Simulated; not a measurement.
**What a change does: single-point calculation on ScCuO$_{2}$**

System: ScCuO$_{2}$ (P6₃/mmc, 8 atoms in the cell).
Method of run A: DFT, PBE+U, PAW, plane waves, scalar-relativistic, Ueff = 4 eV on Cu d, no spin polarisation.

The structure derives from an entry of the Crystallography Open Database. Text and figures count atoms from 1; the logs count them from 0 in places.

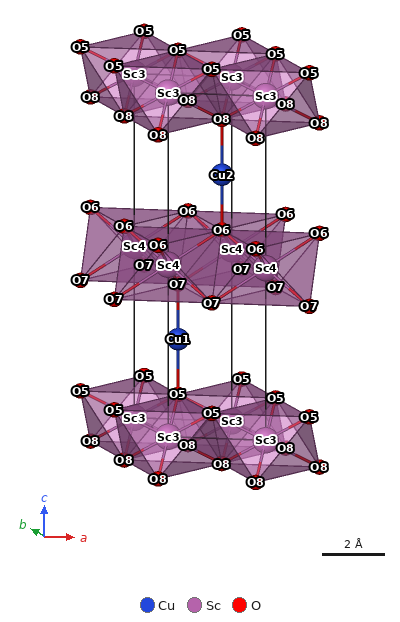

The structure as given in the input (polyhedral view of the cell of the calculation, seen slightly off an axis; polyhedra are completed across the faces of the cell; atoms are numbered from 1 in the order of the input).

## The input, run A
```yaml
crystal:
  lattice:
    - [3.21630108, 0.0, 0.0]
    - [-1.60815054, 2.78539844, 0.0]
    - [0.0, 0.0, 11.409]
  atoms:
    - { symbol: Cu, position: [0.33333333, 0.66666667, 0.25] }
    - { symbol: Cu, position: [0.66666667, 0.33333333, 0.75] }
    - { symbol: Sc, position: [0.0, 0.0, 0.0] }
    - { symbol: Sc, position: [0.0, 0.0, 0.5] }
    - { symbol: O, position: [0.33333333, 0.66666667, 0.08941] }
    - { symbol: O, position: [0.66666667, 0.33333333, 0.58941] }
    - { symbol: O, position: [0.33333333, 0.66666667, 0.41059] }
    - { symbol: O, position: [0.66666667, 0.33333333, 0.91059] }
hamiltonian:
  xc: pbe
  pseudopotentials: { kind: paw }
  hubbard: { sites: [{ species: Cu, l: d, u_eff: 4.0 }] }
basis:
  ecutwfc: 420
kpoints:
  mp_grid: { grid: [8, 8, 2] }
scf:
  occupations: { method: fermi_dirac, width: 0.1 }
  lower_state_search: "off"
output:
  forces: true
  stress: true
```

Hardware: 2 threads of an x86-64 CPU, shared host.

## Output, shortened to warnings, some set-up lines, iterations and results (run A)
```
Basis set: ecut = 420 eV, 2031 PW (Γ), exchange–correlation on 48×48×160 points (8 copies of the dense FFT grid, shifted against one another)
Symmetry: 24 space group operations
k-points: 20 of 128
Initial density: superposition of atomic densities (chi_scale 0.1, normalization cell, long waves of neutral atoms under a Hubbard term (reshape's long-wave potential 0.15 eV rms, cloud 2.36 Å wide))
[...]
SCF iter   1: F=—  HF=-19799.789494 eV  |F-HF|=—  |Δ(HF+E_count)|=         —  Δρ=5.59e-2  dr2=2.60e0  ethr=3.08e-3  ⟨swp⟩=1.0  Hψ=4216  notcnv=0
SCF iter   2: F=—  HF=-19799.641477 eV  |F-HF|=—  |Δ(HF+E_count)|=   1.48e-1  Δρ=4.03e-2  dr2=1.09e0  ethr=3.08e-3  ⟨swp⟩=2.1  Hψ=1646  notcnv=0
SCF iter   3: F=—  HF=-19799.644537 eV  |F-HF|=—  |Δ(HF+E_count)|=   3.06e-3  Δρ=2.09e-2  dr2=3.53e-1  ethr=1.30e-3  ⟨swp⟩=2.2  Hψ=1868  notcnv=0
SCF iter   4: F=—  HF=-19799.656654 eV  |F-HF|=—  |Δ(HF+E_count)|=   1.21e-2  Δρ=1.03e-2  dr2=5.62e-2  ethr=4.20e-4  ⟨swp⟩=2.0  Hψ=1647  notcnv=0  defer=6
SCF iter   5: F=—  HF=-19799.662059 eV  |F-HF|=—  |Δ(HF+E_count)|=   5.41e-3  Δρ=3.36e-3  dr2=1.09e-2  ethr=6.69e-5  ⟨swp⟩=2.0  Hψ=1499  notcnv=0  defer=6
SCF iter   6: F=—  HF=-19799.662130 eV  |F-HF|=—  |Δ(HF+E_count)|=   7.09e-5  Δρ=1.24e-3  dr2=1.14e-3  ethr=1.30e-5  ⟨swp⟩=2.0  Hψ=1474  notcnv=0  defer=6
SCF iter   7: F=—  HF=-19799.663074 eV  |F-HF|=—  |Δ(HF+E_count)|=   9.44e-4  Δρ=6.36e-4  dr2=3.91e-4  ethr=1.35e-6  ⟨swp⟩=2.0  Hψ=1391  notcnv=0  defer=6
SCF iter   8: F=—  HF=-19799.663189 eV  |F-HF|=—  |Δ(HF+E_count)|=   1.15e-4  Δρ=1.54e-4  dr2=1.36e-5  ethr=4.65e-7  ⟨swp⟩=2.0  Hψ=1427  notcnv=0  defer=6
SCF iter   9: F=—  HF=-19799.663208 eV  |F-HF|=—  |Δ(HF+E_count)|=   1.87e-5  Δρ=4.03e-5  dr2=1.16e-6  ethr=1.62e-8  ⟨swp⟩=2.0  Hψ=1332  notcnv=0  defer=6
SCF iter  10: F=-19799.663209 eV  HF=-19799.663209 eV  |F-HF|=1.40e-8  |Δ(HF+E_count)|=   3.15e-7  Δρ=4.27e-6  dr2=2.63e-8  ethr=1.19e-10  ⟨swp⟩=3.0  Hψ=3768  notcnv=0
SCF 1 converged in 10 iterations: F = -19799.663209 eV  dr2 = 2.63e-8
SCF converged after 10 iterations
Free energy (F): -19799.663209 eV
Harris-Foulkes:  -19799.663209 eV  (|F-HF|=1.40e-8)
Internal energy: -19799.663208 eV  (E = F + TS)
E sigma→0 (E₀):  -19799.663208 eV
Entropy (-TS):   -0.000000 eV (-0.000 meV/atom)
Fermi energy:    10.334223 eV
--- Per-component energies (eV) ---
  E_band       = -1279.945947
  E_kinetic    = 1830.406744
  E_local      = -13230.707702  (includes V_loc(G=0)·N_el)
  E_nonlocal   = 1147.718764
  E_hartree    = 5589.285128
  E_xc         = -684.010048
  E_vxc        = -867.408066  (∫ρ·V_xc dr)
  E_hubbard    = 0.974915  (on-site DFT+U / exact-exchange correction)
  E_vhub       = -36.957295  (the Hubbard potential's part of the band-sum identity)
  E_paw        = -5881.593393  (= ΣΔE_a)
  E_vpaw       = -1301.577556  (= ΣTr[D̂ρ^β])
  E_aug_tail   = 0.010315  (compensation charges beyond the density's cutoff)
  E_ewald      = -8571.747932
  E_smearing   = -0.000000  (= −TS)
  E_closure    = -0.000000  (closes the sum)
  Σ components = -19799.663209   (vs F -19799.663209, Δ=0.00e0)
--- Forces (eV/Å), atoms counted from 1 ---
  atom   1  Cu    -0.00000000     0.00000000     0.00000000
  atom   2  Cu    -0.00000000    -0.00000000    -0.00000000
  atom   3  Sc    -0.00000000    -0.00000000    -0.00000000
  atom   4  Sc    -0.00000000    -0.00000000     0.00000000
  atom   5  O      0.00000000     0.00000000    -0.31146312
  atom   6  O      0.00000000    -0.00000000    -0.31146312
  atom   7  O     -0.00000000     0.00000000     0.31146312
  atom   8  O     -0.00000000    -0.00000000     0.31146312
  max |Σ_I F_I| component: 5.78e-18 eV/Å
--- Stress (GPa, compression-positive) ---
        2.330128       0.000000      -0.000000
       -0.000000       2.330128       0.000000
       -0.000000       0.000000       6.082838
  P = ⅓ Tr σ = 3.5810 GPa (35.810 kbar)
Occupation matrices written to [file]
```

Run B used a changed input.

## The two runs side by side

| quantity | run A | run B |
| --- | --- | --- |
| outcome | converged | converged |
| free energy per atom (eV) | −2474.9579 | −2474.9579 |
| pressure (GPa) | 3.58 | 3.58 |
| largest force (eV/Å) | 0.311 | 0.311 |
| SCF iterations | 10 | 13 |
| irreducible k-points | 20 | 20 |
| plane waves at Γ | 2031 | 2031 |
| net moment of the cell (μB) | – | 0.00 |
| absolute moment of the cell (μB) | – | 0.00 |
| wall time (shared host) | 4.1 s | 5.3 s |

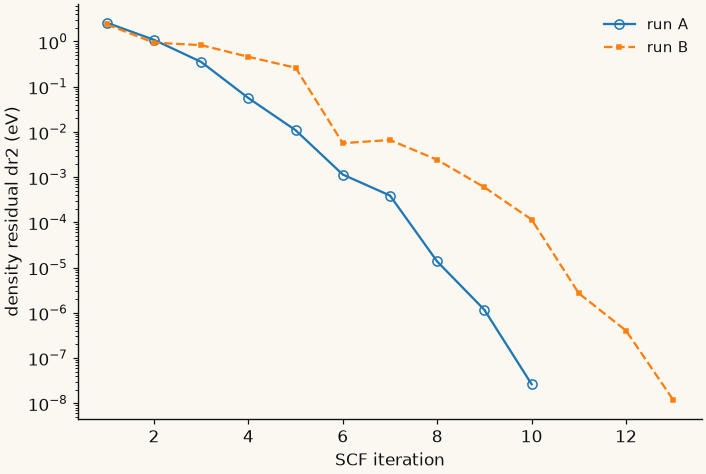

Convergence of the two runs: density residual dr2 against the SCF iteration. Run A takes 10 iterations in all, and run B takes 13.

Which change of the input explains these differences?

The change (lines with − go, lines with + come):
```diff
+magnetization:
+  spin_polarized: true
```

The energy is the same within 0.01 meV per atom. With spin allowed, the absolute moment of the cell comes to 0.00 μB. No starting moments were typed, and other magnetic orders weren't tried. The SCF takes 13 iterations against 10.

## Output, shortened to warnings, some set-up lines, iterations and results (run B)
```
Basis set: ecut = 420 eV, 2031 PW (Γ), exchange–correlation on 48×48×160 points (8 copies of the dense FFT grid, shifted against one another)
Symmetry: 24 space group operations
k-points: 20 of 128
Initial density: superposition of atomic densities (chi_scale 0.1, normalization cell, long waves kept (reshape's long-wave potential 0.15 eV rms))
[...]
SCF iter   1: F=—  HF=-19799.705651 eV  |F-HF|=—  |Δ(HF+E_count)|=         —  Δρ=2.83e-2 (↑2.83e-2 ↓2.83e-2)  dr2=2.39e0  dr2_m=0.00e0  M=0.000 μB ∫|m|=0.000 μB  β_m=0.30  …
SCF iter   2: F=—  HF=-19799.043994 eV  |F-HF|=—  |Δ(HF+E_count)|=   6.62e-1  Δρ=1.85e-2 (↑1.70e-2 ↓1.85e-2)  dr2=9.43e-1  dr2_m=1.05e-2  M=0.232 μB ∫|m|=0.232 μB  …
SCF iter   3: F=—  HF=-19799.425541 eV  |F-HF|=—  |Δ(HF+E_count)|=         —  Δρ=1.73e-2 (↑1.73e-2 ↓1.67e-2)  dr2=8.30e-1  dr2_m=9.40e-3  M=0.000 μB ∫|m|=0.014 μB  β_m=0.30  …
SCF iter   4: F=—  HF=-19799.487504 eV  |F-HF|=—  |Δ(HF+E_count)|=         —  Δρ=1.25e-2 (↑1.25e-2 ↓1.25e-2)  dr2=4.58e-1  dr2_m=0.00e0  M=0.000 μB ∫|m|=0.000 μB  β_m=0.30  …
SCF iter   5: F=—  HF=-19799.541907 eV  |F-HF|=—  |Δ(HF+E_count)|=   5.44e-2  Δρ=9.64e-3 (↑9.64e-3 ↓9.64e-3)  dr2=2.63e-1  dr2_m=0.00e0  M=0.000 μB ∫|m|=0.000 μB  β_m=0.65  …
SCF iter   6: F=—  HF=-19799.659445 eV  |F-HF|=—  |Δ(HF+E_count)|=   1.18e-1  Δρ=1.38e-3 (↑1.38e-3 ↓1.38e-3)  dr2=5.64e-3  dr2_m=0.00e0  M=0.000 μB ∫|m|=0.000 μB  β_m=0.79  …
SCF iter   7: F=—  HF=-19799.664498 eV  |F-HF|=—  |Δ(HF+E_count)|=   5.05e-3  Δρ=1.68e-3 (↑1.68e-3 ↓1.68e-3)  dr2=6.62e-3  dr2_m=0.00e0  M=0.000 μB ∫|m|=0.000 μB  β_m=0.79  …
SCF iter   8: F=—  HF=-19799.663121 eV  |F-HF|=—  |Δ(HF+E_count)|=   1.38e-3  Δρ=9.45e-4 (↑9.45e-4 ↓9.45e-4)  dr2=2.41e-3  dr2_m=0.00e0  M=0.000 μB ∫|m|=0.000 μB  β_m=0.83  …
SCF iter   9: F=—  HF=-19799.663209 eV  |F-HF|=—  |Δ(HF+E_count)|=   8.79e-5  Δρ=4.44e-4 (↑4.44e-4 ↓4.44e-4)  dr2=5.95e-4  dr2_m=0.00e0  M=0.000 μB ∫|m|=0.000 μB  β_m=0.92  …
SCF iter  10: F=—  HF=-19799.663223 eV  |F-HF|=—  |Δ(HF+E_count)|=   1.49e-5  Δρ=1.84e-4 (↑1.84e-4 ↓1.84e-4)  dr2=1.15e-4  dr2_m=0.00e0  M=0.000 μB ∫|m|=0.000 μB  β_m=0.71  …
SCF iter  11: F=—  HF=-19799.663192 eV  |F-HF|=—  |Δ(HF+E_count)|=   3.17e-5  Δρ=3.12e-5 (↑3.12e-5 ↓3.12e-5)  dr2=2.69e-6  dr2_m=0.00e0  M=0.000 μB ∫|m|=0.000 μB  β_m=0.84  …
SCF iter  12: F=—  HF=-19799.663208 eV  |F-HF|=—  |Δ(HF+E_count)|=   1.67e-5  Δρ=1.12e-5 (↑1.12e-5 ↓1.12e-5)  dr2=4.02e-7  dr2_m=0.00e0  M=0.000 μB ∫|m|=0.000 μB  β_m=0.92  …
SCF iter  13: F=-19799.663209 eV  HF=-19799.663209 eV  |F-HF|=7.13e-9  |Δ(HF+E_count)|=   1.64e-7  Δρ=1.73e-6 (↑1.73e-6 ↓1.73e-6)  dr2=1.18e-8  dr2_m=0.00e0  M=0.000 μB …
SCF 1 converged in 13 iterations: F = -19799.663209 eV  dr2 = 1.18e-8
SCF converged after 13 iterations
Magnetization: 0.0000 μB (42.0000 up, 42.0000 down)
Absolute magnetization: 0.0000 μB (∫|ρ↑−ρ↓|)
Spin contamination: 0.0000 ħ² per cell (⟨S²⟩ above its minimum at these occupations)
Per-site moments (μB) at R_I (Å): [(0.0, 0.755770665375), (0.0, 0.7557706653749999), (0.0, 0.8739509377842358), (0.0, 0.8739509377842358), (0.0, 0.755770665375), (0.0, 0.7557706653750003), (0.0, 0.755770665375), (0.0, 0.7557706653749999)]
Free energy (F): -19799.663209 eV
Harris-Foulkes:  -19799.663209 eV  (|F-HF|=7.13e-9)
Internal energy: -19799.663208 eV  (E = F + TS)
E sigma→0 (E₀):  -19799.663208 eV
Entropy (-TS):   -0.000000 eV (-0.000 meV/atom)
Fermi energy:    10.334231 eV
--- Per-component energies (eV) ---
  E_band       = -1279.945615
  E_kinetic    = 1830.406822
  E_local      = -13230.708415  (includes V_loc(G=0)·N_el)
  E_nonlocal   = 1147.718189
  E_hartree    = 5589.285766
  E_xc         = -684.010087
  E_vxc        = -867.408117  (∫ρ·V_xc dr)
  E_hubbard    = 0.974915  (on-site DFT+U / exact-exchange correction)
  E_vhub       = -36.957270  (the Hubbard potential's part of the band-sum identity)
  E_paw        = -5881.592781  (= ΣΔE_a)
  E_vpaw       = -1301.574721  (= ΣTr[D̂ρ^β])
  E_aug_tail   = 0.010315  (compensation charges beyond the density's cutoff)
  E_ewald      = -8571.747932
  E_smearing   = -0.000000  (= −TS)
  E_closure    = 0.000000  (closes the sum)
  Σ components = -19799.663209   (vs F -19799.663209, Δ=0.00e0)
--- Forces (eV/Å), atoms counted from 1 ---
  atom   1  Cu    -0.00000000     0.00000000     0.00000000
  atom   2  Cu     0.00000000    -0.00000000    -0.00000000
  atom   3  Sc    -0.00000000     0.00000000     0.00000000
  atom   4  Sc     0.00000000    -0.00000000     0.00000000
  atom   5  O      0.00000000     0.00000000    -0.31146186
  atom   6  O      0.00000000    -0.00000000    -0.31146186
  atom   7  O     -0.00000000     0.00000000     0.31146186
  atom   8  O     -0.00000000    -0.00000000     0.31146186
  max |Σ_I F_I| component: 5.55e-17 eV/Å
--- Stress (GPa, compression-positive) ---
        2.330087       0.000000      -0.000000
        0.000000       2.330087       0.000000
       -0.000000       0.000000       6.082747
  P = ⅓ Tr σ = 3.5810 GPa (35.810 kbar)
Occupation matrices written to [file]
```

For run A: The run has no spin polarisation, so a magnetic state may lie lower. For run B: Warnings: spin is on but no starting moments are given.
